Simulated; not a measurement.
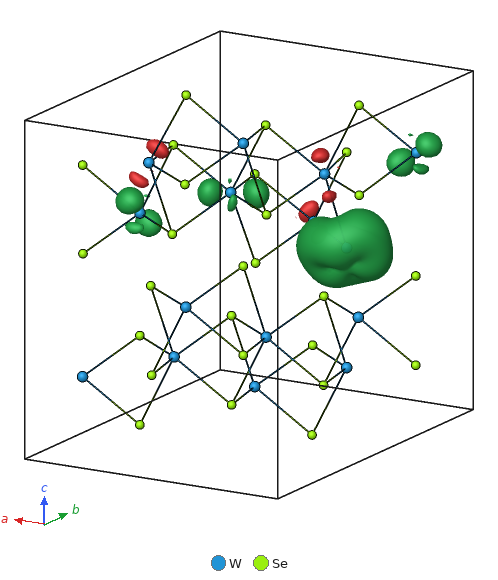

Figure 1: W5Se9 (cell charge +1, with a compensating background) (cell with a defect). Isosurfaces of the spin density (up minus down) at +0.015 (green) and −0.015 e/Å³ (red), seen at an oblique angle. Sticks mark near contacts.

Spin-polarised.

Level of theory: DFT PBE+D3(BJ), scalar-relativistic, plane waves, PAW.

Q: Describe the spin distribution.

A: The largest spin moments sit on W: +0.5 μB in one cell of 42 atoms, with smaller moments on other sites: W (up to +0.05 μB): with much of the spin spread outside that site. The cell of the calculation (42 atoms) carries 1.0 μB of net spin moment.

Cost: the PBE+D3(BJ) relaxation behind this (42 atoms in its input) took 8.6 min of wall time on 4 threads of Arm Neoverse V1, with a peak memory of 5.9 GiB. The host was shared with other jobs. The program was a development build.
